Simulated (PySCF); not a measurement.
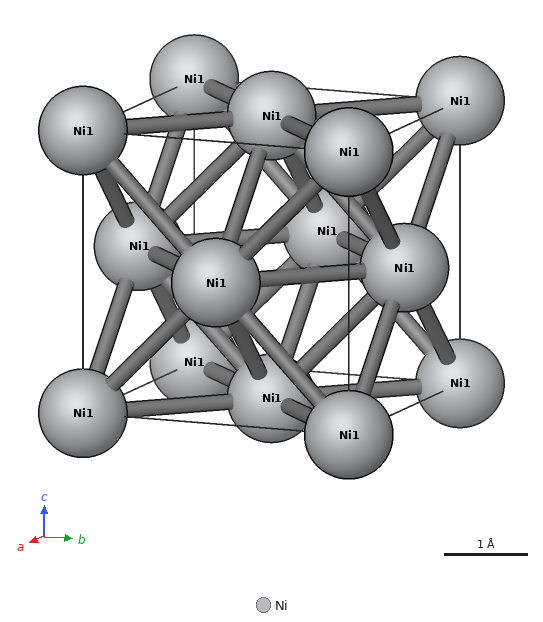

*The structure (ball-and-stick view of the cell 4 times as large as that of the calculation, set on its symmetry axes, seen slightly off an axis; atoms are numbered from 1 in the order of the input).*

Near neighbours in the crystal (not all of them lie inside the picture): Ni has 12 Ni at 2.46 Å.

**Run report: Ni, charges calculation**

- system: Ni (1 atom in the cell)
- method: Kohn-Sham DFT of a periodic cell in Gaussian orbitals, PBE, DZVP-MOLOPT-SR/GTH-PBE, no spin polarisation (PySCF 2.14.0)

The structure derives from a Materials Project entry. It belongs to a series of runs on one base structure; here: spin order = nm.

**The input**
```python
import json
import numpy as np
from pyscf.pbc import gto, scf, dft, df
from pyscf.pbc.tools import pyscf_ase
from ase.io import read

atoms = read('POSCAR')
cell = pyscf_ase.cell_from_ase(atoms)
cell.basis = 'DZVP-MOLOPT-SR-GTH-q18'
cell.pseudo = 'GTH-PBE-q18'
cell.ke_cutoff = 302  # hartree
cell.exp_to_discard = 0.02
cell.precision = 1e-08
cell.max_memory = 5880  # MB
cell.verbose = 4
cell.build()

res = {}
kpts = cell.make_kpts([4, 4, 4])
mf = dft.KRKS(cell, kpts, xc='pbe')
mf = mf.multigrid_numint()
mf = mf.smearing(sigma=0.00183747, method='fermi')  # hartree
mf.conv_tol = 1e-07
mf.max_cycle = 60
mf.damp = 0.85
mf.diis_start_cycle = 12

atoms.calc = pyscf_ase.PySCF(method=mf)
print('ASE energy = %.8f eV' % atoms.get_potential_energy())
mf = atoms.calc.method_scan
res.update(converged=bool(mf.converged), e_tot=mf.e_tot, nelec=cell.nelectron, nao=cell.nao, mesh=list(map(int, cell.mesh)), a=cell.lattice_vectors().tolist(), coords=cell.atom_coords().tolist(),
           mo_energy=[np.real(x).tolist() for x in mf.mo_energy], mo_occ=[np.real(x).tolist() for x in mf.mo_occ])
res.update(e_free=mf.e_free, e_zero=mf.e_zero)
res.update(kpts=cell.get_scaled_kpts(kpts).tolist())
res['parts'] = {k: float(np.real(v)) for k, v in mf.scf_summary.items() if np.isscalar(v)}
json.dump(res, open('results.json', 'w'))
if not mf.converged:
    raise SystemExit('SCF not converged')

print('levels (eV)')
for i, kp in enumerate(res['kpts'][:40]):
    print('k %7.4f %7.4f %7.4f  ' % tuple(kp), ' '.join('%.3f' % (x * 27.211386) for x in res['mo_energy'][i][:14]))

# Mulliken populations
dm, s = np.asarray(mf.make_rdm1()), np.asarray(mf.get_ovlp())
sites = cell.aoslice_by_atom()[:, 2:]
tot = np.einsum('kij,kji->i', dm, s).real / len(kpts)
res['mulliken'] = [cell.atom_charge(i) - tot[a0:a1].sum() for i, (a0, a1) in enumerate(sites)]
print('Mulliken charges', np.round(res['mulliken'], 5))
res['meta_lowdin'] = mf.mulliken_meta()[1].tolist()
res['done'] = True
json.dump(res, open('results.json', 'w'))
```

**File POSCAR**
```
Ni
1.0
    0.0000000000      1.7375729330      1.7375729330
    1.7375729330      0.0000000000      1.7375729330
    1.7375729330      1.7375729330      0.0000000000
Ni
1
Direct
    0.0000000000      0.0000000000      0.0000000000
```

Run on 4 threads of Arm Neoverse V1, 24 GiB of memory available, shared host.

Launched with:
```bash
OMP_NUM_THREADS=4 python -u run.py > log
```

**Log**
```
Discarded 0 diffused primitive functions, 0 contracted functions

PySCF version 2.14.0

[INPUT] verbose = 4
[INPUT] num. atoms = 1
[INPUT] num. electrons = 18
[INPUT] charge = 0
[INPUT] spin (= nelec alpha-beta = 2S) = 0
[INPUT] symmetry False subgroup None
[INPUT] Mole.unit = angstrom
[INPUT] Symbol           X                Y                Z      unit          X                Y                Z       unit  Magmom
[INPUT]  1 Ni     0.000000000000   0.000000000000   0.000000000000 AA    0.000000000000   0.000000000000   0.000000000000 Bohr   0.0

nuclear repulsion = -113.101765559919
number of shells = 4
number of NR pGTOs = 96
number of NR cGTOs = 26
basis = DZVP-MOLOPT-SR-GTH-q18
ecp = {}
lattice vectors  a1 [0.000000000, 3.283536965, 3.283536965]
                 a2 [3.283536965, 0.000000000, 3.283536965]
                 a3 [3.283536965, 3.283536965, 0.000000000]
dimension = 3
low_dim_ft_type = None
Cell volume = 70.8037
exp_to_discard = 0.02
rcut = 26.65243030706289 (nimgs = [8 8 8])
precision = 1e-08
pseudo = GTH-PBE-q18
ke_cutoff = 302
    = [39 39 39] mesh (59319 PWs)
Create scanner for <class 'pyscf.pbc.scf.smearing.SmearingKRKS'>
Set new lattice vectors
[[0.         1.73757293 1.73757293]
 [1.73757293 0.         1.73757293]
 [1.73757293 1.73757293 0.        ]]
New geometry
   1 Ni     0.000000000000   0.000000000000   0.000000000000 AA    0.000000000000   0.000000000000   0.000000000000 Bohr
Discarded 0 diffused primitive functions, 0 contracted functions

******** <class 'pyscf.scf.hf.SmearingKRKS_Scanner'> ********
method = SmearingKRKS_Scanner
initial guess = minao
damping factor = 0.85
level_shift factor = 0
DIIS = <class 'pyscf.scf.diis.CDIIS'>
diis_start_cycle = 12
diis_space = 8
diis_damp = 0
SCF conv_tol = 1e-07
SCF conv_tol_grad = None
SCF max_cycles = 60
direct_scf = True
direct_scf_tol = 1e-13

******** PBC SCF flags ********
N kpts = 64
Exchange divergence treatment (exxdiv) = ewald
    madelung (= occupied orbital energy shift) = 0.17453976166654306
    Total energy shift due to Ewald probe charge = -1/2 * Nelec*madelung = -1.570857855
Smearing method = fermi
DF object = <pyscf.pbc.df.fft.FFTDF object>
XC functionals = pbe
small_rho_cutoff = 0
Uniform grid, mesh = [39 39 39]
Set gradient conv threshold to 0.000316228
nelec by numeric integration = 18.00000107606828
init E= -168.83602365485
    sigma = 0.00183747  Optimized mu = 1.1898527828  entropy = 1.03953434917
nelec by numeric integration = 18.00000000000069
    Total E(T) = -165.721319158666  Free energy = -165.723229271847  E0 = -165.722274215257
cycle= 1 E= -165.721319158666  delta_E= 3.11  |g|= 25.8  |ddm|= 61.7
    sigma = 0.00183747  Optimized mu = 0.927418736371  entropy = 0.632709364668
nelec by numeric integration = 18.000000000000092
    Total E(T) = -168.503516645087  Free energy = -168.504679229563  E0 = -168.504097937325
cycle= 2 E= -168.503516645087  delta_E= -2.78  |g|= 11.7  |ddm|= 40.5
    sigma = 0.00183747  Optimized mu = 0.794364018325  entropy = 0.643697752945
nelec by numeric integration = 18.000000000000224
    Total E(T) = -169.188323856842  Free energy = -169.189506632153  E0 = -169.188915244497
cycle= 3 E= -169.188323856842  delta_E= -0.685  |g|=  4.4  |ddm|= 12.7
    sigma = 0.00183747  Optimized mu = 0.739745658144  entropy = 0.679120119486
nelec by numeric integration = 18.000000000000163
    Total E(T) = -169.288338641638  Free energy = -169.289586504484  E0 = -169.288962573061
cycle= 4 E= -169.288338641638  delta_E= -0.1  |g|= 1.74  |ddm|= 4.45
    sigma = 0.00183747  Optimized mu = 0.716371088243  entropy = 0.696030591263
nelec by numeric integration = 18.00000000000015
    Total E(T) = -169.304259470041  Free energy = -169.305538405372  E0 = -169.304898937706
cycle= 5 E= -169.304259470041  delta_E= -0.0159  |g|= 0.688  |ddm|= 1.72
    sigma = 0.00183747  Optimized mu = 0.705922478409  entropy = 0.704792644609
nelec by numeric integration = 18.000000000000128
    Total E(T) = -169.306706990893  Free energy = -169.308002026234  E0 = -169.307354508563
cycle= 6 E= -169.306706990893  delta_E= -0.00245  |g|= 0.282  |ddm|= 0.665
    sigma = 0.00183747  Optimized mu = 0.700761985054  entropy = 0.710258416311
nelec by numeric integration = 18.000000000000128
    Total E(T) = -169.307081170528  Free energy = -169.30838624906  E0 = -169.307733709794
cycle= 7 E= -169.307081170528  delta_E= -0.000374  |g|= 0.128  |ddm|= 0.264
    sigma = 0.00183747  Optimized mu = 0.697834780929  entropy = 0.713975016204
nelec by numeric integration = 18.00000000000013
    Total E(T) = -169.307138163473  Free energy = -169.308450071146  E0 = -169.30779411731
cycle= 8 E= -169.307138163473  delta_E= -5.7e-05  |g|= 0.0731  |ddm|= 0.115
    sigma = 0.00183747  Optimized mu = 0.695915959309  entropy = 0.716617642064
nelec by numeric integration = 18.000000000000124
    Total E(T) = -169.307146825199  Free energy = -169.308463588618  E0 = -169.307805206908
cycle= 9 E= -169.307146825199  delta_E= -8.66e-06  |g|= 0.0528  |ddm|= 0.0664
    sigma = 0.00183747  Optimized mu = 0.694504845849  entropy = 0.718627170626
nelec by numeric integration = 18.000000000000128
    Total E(T) = -169.307147983016  Free energy = -169.308468438883  E0 = -169.307808210949
cycle= 10 E= -169.307147983016  delta_E= -1.16e-06  |g|= 0.0428  |ddm|= 0.0503
    sigma = 0.00183747  Optimized mu = 0.693389344652  entropy = 0.720240339439
nelec by numeric integration = 18.000000000000135
    Total E(T) = -169.307147783132  Free energy = -169.308471203148  E0 = -169.30780949314
cycle= 11 E= -169.307147783132  delta_E= 2e-07  |g|= 0.0358  |ddm|= 0.0422
    sigma = 0.00183747  Optimized mu = 0.68727826498  entropy = 0.729266301076
nelec by numeric integration = 18.00000000000012
    Total E(T) = -169.307137544832  Free energy = -169.308477549782  E0 = -169.307807547307
cycle= 12 E= -169.307137544832  delta_E= 1.02e-05  |g|= 0.00751  |ddm|= 0.241
    sigma = 0.00183747  Optimized mu = 0.687783852004  entropy = 0.728438180904
nelec by numeric integration = 18.000000000000124
    Total E(T) = -169.307136379596  Free energy = -169.3084748629  E0 = -169.307805621248
cycle= 13 E= -169.307136379596  delta_E= 1.17e-06  |g|= 0.0216  |ddm|= 0.0481
    sigma = 0.00183747  Optimized mu = 0.687337189463  entropy = 0.72886974879
nelec by numeric integration = 18.00000000000014
    Total E(T) = -169.307138590345  Free energy = -169.308477866642  E0 = -169.307808228493
cycle= 14 E= -169.307138590345  delta_E= -2.21e-06  |g|= 0.000898  |ddm|= 0.0368
    sigma = 0.00183747  Optimized mu = 0.687357060762  entropy = 0.72886100249
nelec by numeric integration = 18.000000000000124
    Total E(T) = -169.307138611822  Free energy = -169.308477872048  E0 = -169.307808241935
cycle= 15 E= -169.307138611822  delta_E= -2.15e-08  |g|= 4.1e-06  |ddm|= 0.00149
    sigma = 0.00183747  Optimized mu = 0.687356696958  entropy = 0.728861398531
```

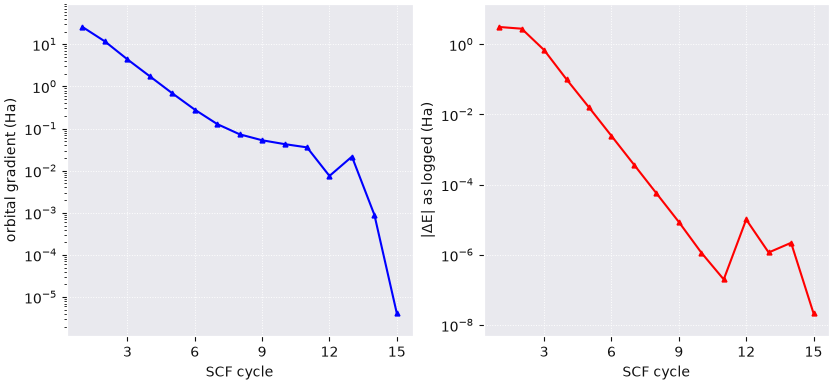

*Convergence of the self-consistent field: orbital gradient and size of the energy change against the SCF cycle.*

The residual comes down, with one marked jump up, by a factor of about 3, at step 13.

```
nelec by numeric integration = 18.00000000000013
    Total E(T) = -169.307138611093  Free energy = -169.308477872047  E0 = -169.30780824157
Extra cycle  E= -169.307138611093  delta_E= 7.29e-10  |g|= 1.3e-05  |ddm|= 2.91e-05
converged SCF energy = -169.307138611093
ASE energy = -4607.08190469 eV
levels (eV)
k  0.0000  0.0000  0.0000   -87.039 -43.506 -43.506 -43.506 9.517 16.650 16.650 16.650 17.824 17.824 51.699 51.699 51.699 52.183
k  0.0000  0.0000  0.2500   -87.021 -43.637 -43.525 -43.525 11.823 16.249 16.867 16.867 17.925 17.925 34.030 46.861 46.861 51.792
k  0.0000  0.0000  0.5000   -87.003 -43.766 -43.543 -43.543 13.961 16.604 16.604 18.345 18.606 18.606 24.937 45.931 45.931 47.063
k  0.0000  0.0000  0.7500   -87.021 -43.637 -43.525 -43.525 11.823 16.249 16.867 16.867 17.925 17.925 34.030 46.861 46.861 51.792
k -0.0000  0.2500  0.0000   -87.021 -43.637 -43.525 -43.525 11.823 16.249 16.867 16.867 17.925 17.925 34.030 46.861 46.861 51.792
k  0.0000  0.2500  0.2500   -87.015 -43.632 -43.555 -43.555 12.486 15.634 17.141 17.559 17.559 18.203 39.570 39.570 40.927 41.629
k  0.0000  0.2500  0.5000   -86.997 -43.722 -43.611 -43.573 14.722 15.422 16.614 17.536 18.662 21.300 27.650 34.108 38.245 43.441
k  0.0000  0.2500  0.7500   -87.003 -43.692 -43.616 -43.543 14.482 15.905 16.187 17.343 17.791 20.129 30.834 32.340 43.776 46.916
k -0.0000  0.5000  0.0000   -87.003 -43.766 -43.543 -43.543 13.961 16.604 16.604 18.345 18.606 18.606 24.937 45.931 45.931 47.063
k -0.0000  0.5000  0.2500   -86.997 -43.722 -43.611 -43.573 14.722 15.422 16.614 17.536 18.662 21.300 27.650 34.108 38.245 43.441
k  0.0000  0.5000  0.5000   -86.991 -43.752 -43.603 -43.603 14.089 14.704 18.594 18.799 18.799 21.194 28.495 34.426 34.426 39.793
k  0.0000  0.5000  0.7500   -86.997 -43.722 -43.611 -43.573 14.722 15.422 16.614 17.536 18.662 21.300 27.650 34.108 38.245 43.441
k -0.0000  0.7500  0.0000   -87.021 -43.637 -43.525 -43.525 11.823 16.249 16.867 16.867 17.925 17.925 34.030 46.861 46.861 51.792
k  0.0000  0.7500  0.2500   -87.003 -43.692 -43.616 -43.543 14.482 15.905 16.187 17.343 17.791 20.129 30.834 32.340 43.776 46.916
k  0.0000  0.7500  0.5000   -86.997 -43.722 -43.611 -43.573 14.722 15.422 16.614 17.536 18.662 21.300 27.650 34.108 38.245 43.441
k  0.0000  0.7500  0.7500   -87.015 -43.632 -43.555 -43.555 12.486 15.634 17.141 17.559 17.559 18.203 39.570 39.570 40.927 41.629
k  0.2500 -0.0000 -0.0000   -87.021 -43.637 -43.525 -43.525 11.823 16.249 16.867 16.867 17.925 17.925 34.030 46.861 46.861 51.792
k  0.2500  0.0000  0.2500   -87.015 -43.632 -43.555 -43.555 12.486 15.634 17.141 17.559 17.559 18.203 39.570 39.570 40.927 41.629
k  0.2500  0.0000  0.5000   -86.997 -43.722 -43.611 -43.573 14.722 15.422 16.614 17.536 18.662 21.300 27.650 34.108 38.245 43.441
k  0.2500  0.0000  0.7500   -87.003 -43.692 -43.616 -43.543 14.482 15.905 16.187 17.343 17.791 20.129 30.834 32.340 43.776 46.916
k  0.2500  0.2500  0.0000   -87.015 -43.632 -43.555 -43.555 12.486 15.634 17.141 17.559 17.559 18.203 39.570 39.570 40.927 41.629
k  0.2500  0.2500  0.2500   -87.021 -43.637 -43.525 -43.525 11.823 16.250 16.867 16.867 17.925 17.925 34.030 46.861 46.861 51.792
k  0.2500  0.2500  0.5000   -87.003 -43.692 -43.616 -43.543 14.482 15.905 16.187 17.343 17.791 20.129 30.834 32.340 43.776 46.916
k  0.2500  0.2500  0.7500   -86.997 -43.722 -43.610 -43.573 14.722 15.422 16.614 17.536 18.662 21.300 27.650 34.108 38.245 43.441
k  0.2500  0.5000  0.0000   -86.997 -43.722 -43.611 -43.573 14.722 15.422 16.614 17.536 18.662 21.300 27.650 34.108 38.245 43.441
k  0.2500  0.5000  0.2500   -87.003 -43.692 -43.616 -43.543 14.482 15.905 16.187 17.343 17.791 20.129 30.834 32.340 43.776 46.916
k  0.2500  0.5000  0.5000   -86.997 -43.722 -43.611 -43.573 14.722 15.422 16.614 17.536 18.662 21.300 27.650 34.108 38.245 43.441
k  0.2500  0.5000  0.7500   -86.991 -43.678 -43.678 -43.605 15.037 15.891 15.891 17.736 18.800 26.856 26.856 29.161 30.371 55.071
k  0.2500  0.7500  0.0000   -87.003 -43.692 -43.616 -43.543 14.482 15.905 16.187 17.343 17.791 20.129 30.834 32.340 43.776 46.916
k  0.2500  0.7500  0.2500   -86.997 -43.722 -43.610 -43.573 14.722 15.422 16.614 17.536 18.662 21.300 27.650 34.108 38.245 43.441
k  0.2500  0.7500  0.5000   -86.991 -43.678 -43.678 -43.605 15.037 15.891 15.891 17.736 18.800 26.856 26.856 29.161 30.371 55.071
k  0.2500  0.7500  0.7500   -86.997 -43.722 -43.610 -43.573 14.722 15.422 16.614 17.536 18.662 21.300 27.650 34.108 38.245 43.441
k  0.5000 -0.0000 -0.0000   -87.003 -43.766 -43.543 -43.543 13.961 16.604 16.604 18.345 18.606 18.606 24.937 45.931 45.931 47.063
k  0.5000 -0.0000  0.2500   -86.997 -43.722 -43.611 -43.573 14.722 15.422 16.614 17.536 18.662 21.300 27.650 34.108 38.245 43.441
k  0.5000  0.0000  0.5000   -86.991 -43.752 -43.603 -43.603 14.089 14.704 18.594 18.799 18.799 21.194 28.495 34.426 34.426 39.793
k  0.5000  0.0000  0.7500   -86.997 -43.722 -43.611 -43.573 14.722 15.422 16.614 17.536 18.662 21.300 27.650 34.108 38.245 43.441
k  0.5000  0.2500 -0.0000   -86.997 -43.722 -43.611 -43.573 14.722 15.422 16.614 17.536 18.662 21.300 27.650 34.108 38.245 43.441
k  0.5000  0.2500  0.2500   -87.003 -43.692 -43.616 -43.543 14.482 15.905 16.187 17.343 17.791 20.129 30.834 32.340 43.776 46.916
k  0.5000  0.2500  0.5000   -86.997 -43.722 -43.611 -43.573 14.722 15.422 16.614 17.536 18.662 21.300 27.650 34.108 38.245 43.441
k  0.5000  0.2500  0.7500   -86.991 -43.678 -43.678 -43.605 15.037 15.891 15.891 17.736 18.800 26.856 26.856 29.161 30.371 55.071
Mulliken charges [-0.]
 ** Mulliken pop on meta-lowdin orthogonal AOs **
 ** Mulliken pop  **
pop of  0 Ni 3s           1.99980
pop of  0 Ni 4s           0.90484
pop of  0 Ni 5s           0.00971
pop of  0 Ni 3px          1.99998
pop of  0 Ni 3py          1.99998
pop of  0 Ni 3pz          1.99998
pop of  0 Ni 4px          0.02559
pop of  0 Ni 4py          0.02559
pop of  0 Ni 4pz          0.02559
pop of  0 Ni 3dxy         1.71225
pop of  0 Ni 3dyz         1.71225
pop of  0 Ni 3dz^2        1.86130
pop of  0 Ni 3dxz         1.71225
pop of  0 Ni 3dx2-y2      1.86130
pop of  0 Ni 4dxy         0.00500
pop of  0 Ni 4dyz         0.00500
pop of  0 Ni 4dz^2        0.00563
pop of  0 Ni 4dxz         0.00500
pop of  0 Ni 4dx2-y2      0.00563
pop of  0 Ni 4f-3         0.01227
pop of  0 Ni 4f-2         0.06127
pop of  0 Ni 4f-1         0.00842
pop of  0 Ni 4f+0         0.01805
pop of  0 Ni 4f+1         0.00842
pop of  0 Ni 4f+2         0.00265
pop of  0 Ni 4f+3         0.01227
 ** Mulliken atomic charges  **
charge of    0Ni =     -0.00000
```

**Key numbers**

- outcome: converged
- space group (tolerance 0.01 Å): Fm-3m (225)
- electrons treated: 18
- free energy: −4607.1184 eV
- total energy: −4607.0819 eV
- Fermi energy of the self-consistent step: 18.704 eV
- gap on the k-point mesh: none (metallic)
- wall time: 8.8 min (CPU time 35 min)
- peak memory: 0.94 GiB

Points of doubt noted for this run: coarse mesh. The run has no spin polarisation, so a magnetic state may lie lower. The k-point mesh is coarse for a cell of this size, so the results may not be converged.
